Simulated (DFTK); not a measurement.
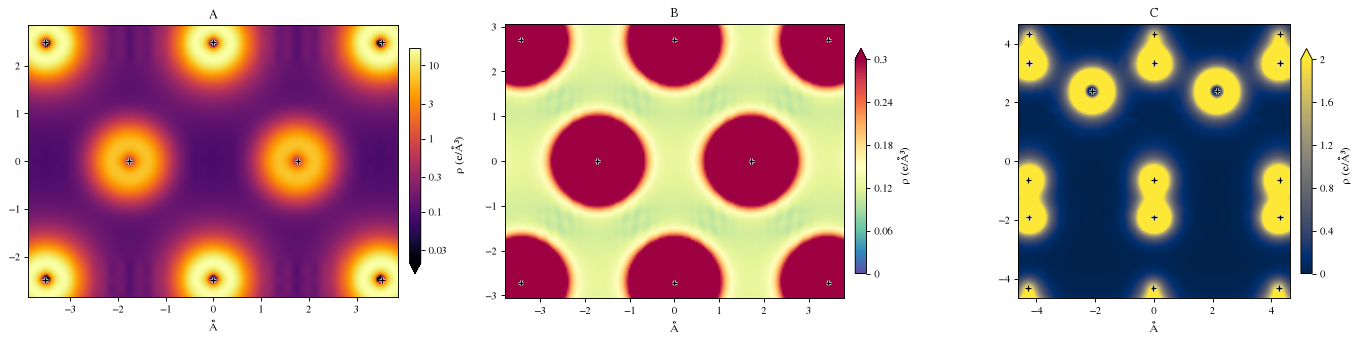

The valence charge density (pseudo) of 3 systems, each on a plane through atoms (crosses mark nuclei in the plane).

Theory: DFTK, Kohn-Sham DFT of a periodic cell, PBE, dojo.nc.sr.PBE.v0_4_1.standard.upf.

System 1: HPbNO4, the (011) plane of the conventional cell. Space group P1; a generated structure, not necessarily the stable one.

System 2: ScCd, the (101̄) plane of the conventional cell. Space group Pm-3m; a cell that goes back to a database of computed crystals (as listed there, or changed since), not necessarily the ambient phase.

System 3: Sc, the (110) plane of the conventional cell. Space group I4/mmm; a cell that goes back to a database of computed crystals (as listed there, or changed since), not necessarily the ambient phase.

```
Sc
1.0
     3.83441    0.00000    0.00000
     0.00000    3.83441    0.00000
     0.00000    0.00000    3.43521
Sc
2
Direct
  0.00000 0.00000 0.00000
  0.50000 0.50000 0.50000
```

Q: Match each panel to its system.

A: Panel A is system 2, ScCd: the plane holds Cd and Sc. Sc–Cd (3.05 Å): ρ is about 0.16 e/Å³ halfway. Panel B is system 3, Sc: the plane holds Sc. Sc–Sc (3.21 Å): ρ at the midpoint is about 0.1 e/Å³. Panel C is system 1, HPbNO4: the plane holds H, Pb, N and O. O–H (0.97 Å): the density is about 3.9 e/Å³ at the midpoint.

Timing: 3 timed runs behind this (PBE single point) took 93 s to 7.4 min of wall time each, on 1 to 4 threads of various AMD EPYC and Intel Xeon processors. Launch command of the longest: `julia --threads=4 run.jl`. The hosts were shared, so the times are rough.
